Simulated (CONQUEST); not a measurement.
## A series of single points on CsCdF3

System: CsCdF3 (5 atoms in the cell).
Method: Kohn-Sham DFT of a periodic cell, PBE, PseudoDojo NC PBE, no spin polarisation (CONQUEST 1.3).

The 7 runs differ only in the geometry, by an even scaling of the cell at fixed fractional positions. The structure derives from a Materials Project entry.

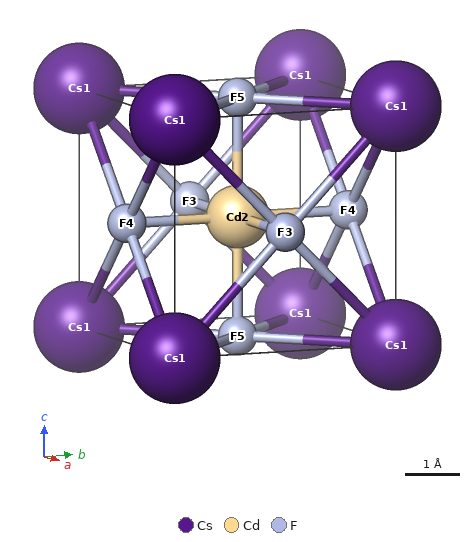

Figure 1. The structure of run 4 (ball-and-stick view of the cell of the calculation, seen slightly off an axis; atoms are numbered from 1 in the order of the input).

**Input of run 4**
```
IO.Title CsCdF3
IO.Coordinates coords.dat
IO.FractionalAtomicCoords T
IO.Iprint 2
IO.Iprint_init 1
General.NumberOfSpecies 3
General.PseudopotentialType hamann
AtomMove.TypeOfRun static
AtomMove.FullStress T
Grid.PointsAlongX 48
Grid.PointsAlongY 48
Grid.PointsAlongZ 48
DM.SolutionMethod diagon
Diag.MPMesh T
Diag.GammaCentred T
Diag.MPMeshX 6
Diag.MPMeshY 6
Diag.MPMeshZ 6
Diag.kT 0.00183747
minE.SCTolerance 1e-6
SC.MaxIters 100
IO.AtomChargeOutput T
%block ChemicalSpeciesLabel
1 132.910 Cs
2 112.410 Cd
3 19.000 F
%endblock
```

Command:
```bash
OMP_NUM_THREADS=1 Conquest
```

Lattice vectors (Å) and fractional positions of run 4:
```
   4.486811    0.000000    0.000000
   0.000000    4.486811    0.000000
   0.000000    0.000000    4.486811
Cs  0.000000  0.000000  0.000000
Cd  0.500000  0.500000  0.500000
F   0.000000  0.500000  0.500000
F   0.500000  0.000000  0.500000
F   0.500000  0.500000  0.000000
```

Run 2 has the same physical settings and fractional positions; its lattice vectors (Å) are:
```
   4.426171    0.000000    0.000000
   0.000000    4.426171    0.000000
   0.000000    0.000000    4.426171
```

**Results, with one run withheld**

```tsv
run	volume per atom (Å³)	free energy per atom, from the lowest run given (meV)	pressure (GPa)	gap on the mesh (eV)
1	16.981	38.75	7.83	3.33
2	17.343	?	?	?
3	17.704	12.17	3.93	3.19
4	18.065	4.97	2.48	3.13
5	18.427	0.84	1.09	3.06
6	18.788	0.00	−0.35	3.00
7	19.149	2.18	−1.53	2.93
```

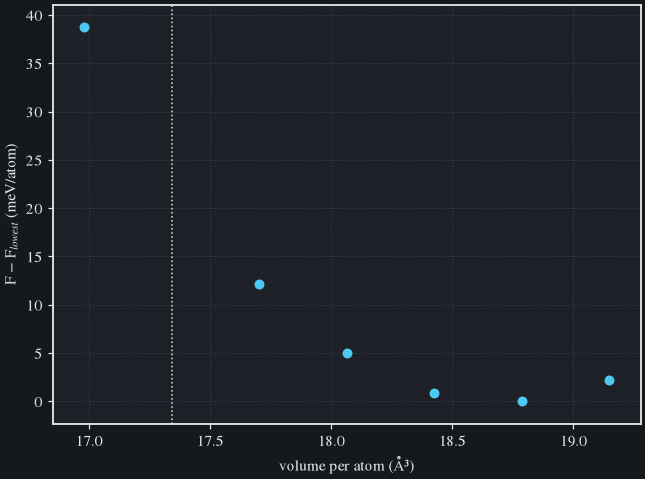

Figure 2. Free energy per atom of the runs given; the dotted line marks run 2.

What should run 2 give?

A cubic polynomial in V^(−2/3) (the Birch–Murnaghan form), fitted to the 6 runs given, misses them by at most 0.13 meV per atom. With x = V^(−2/3) − 0.14473 Å⁻², it reads F = 3.4489 + 2466 x + 4.3569e+05 x² − 8.515e+05 x³ (meV per atom). At run 2 it gives 23.42 meV per atom, and the run itself gives 23.27. The slope of the fit gives a pressure −dF/dV of 5.84 GPa there, and the run prints 5.89 GPa. The two needn't agree exactly: the fit is approximate, and the printed stress carries an error of its own. The fit has its minimum at 18.703 Å³ per atom, where V d²F/dV² gives 67.9 GPa: the bulk modulus at this level, since symmetry fixes the shape and the positions. The gap on the mesh goes, without turning, from 3.33 eV in run 1 to 2.93 eV in run 7; run 2 has 3.26 eV. These are gaps of this functional on this mesh, which can miss the band edges; they aren't the measured gap.

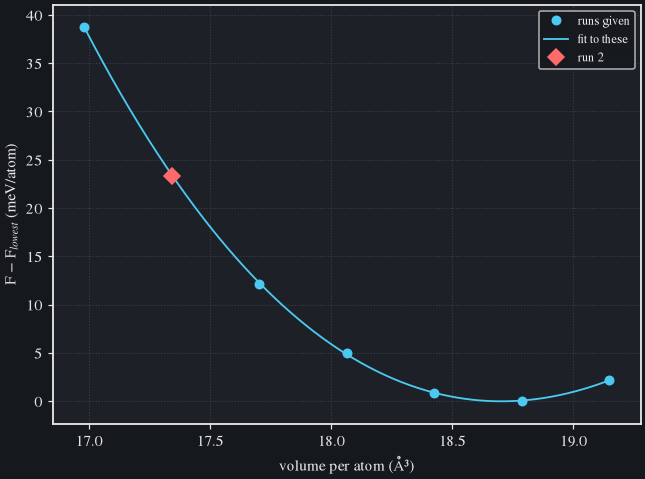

Figure 3. The fit and the withheld run.

**Some lines of the output (run 2)**
```
[...]
      Using Fermi-Dirac smearing
          DFT Total Energy                 :      -272.681017381303718 Ha
          DFT Total Energy                 :      -272.789769429460534 Ha
          DFT Total Energy                 :      -272.791251441637428 Ha
          DFT Total Energy                 :      -272.791292520203342 Ha
          DFT Total Energy                 :      -272.791311299303288 Ha
          DFT Total Energy                 :      -272.791313230119954 Ha
          DFT Total Energy                 :      -272.791314166459870 Ha
      |* DFT total energy        =      -272.791314166459870 Ha
    force: Average pressure:      5.89449652 GPa
```

Notes: Further notes kept with the run: readDiagInfo: matrix size is a prime number 53; readDiagInfo: prime: set block_size_c = block_size_r = 1. Points of doubt noted for this run: small atomic basis. With a small basis of atomic orbitals these values can differ much from converged plane-wave results.

Timing: 7 timed runs behind this (PBE equation of state) took 1.7 to 2 min of wall time each (median 1.8 min), on one thread of Intel Xeon Platinum 8488C (Sapphire Rapids). The hosts were shared with other jobs.
